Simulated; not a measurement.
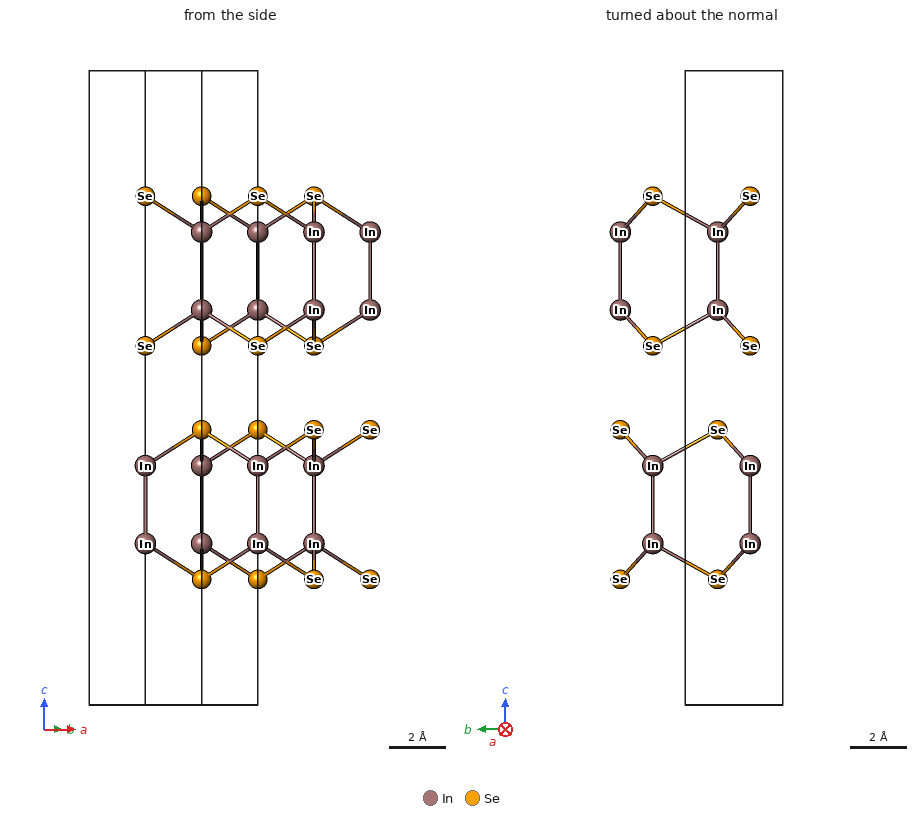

A ball-and-stick picture of a periodic slab, seen from the side and turned about the normal. The surface normal points up in side views; the box is the simulation cell. 2×2 cells are drawn in the plane, with atoms at the edges repeated.

The cell holds 4 In, 4 Se.

Q: Which atoms form the outer planes?

A: The top face ends in Se, the bottom face in Se. The two faces are alike.

Q: Give the thickness from the bottom atom to the top atom.

A: About 14 Å from the lowest to the highest atom, with about 9 Å of vacuum to the next image.

Q: What is the order of the atomic planes, starting from the top?

A: Eight planes: Se / In / In / Se / Se / In / In / Se.

Its origin is a structure as deposited in the Crystallography Open Database. The crystal was then opened or pressed together across a cut. A calculation with the program used it as input.

A run of the PBE+D3(BJ) single point behind this (8 atoms in its input) took 14 s on 2 threads of Arm Neoverse V1, with a peak memory of 0.82 GiB. The host was shared, and the program was a development build.
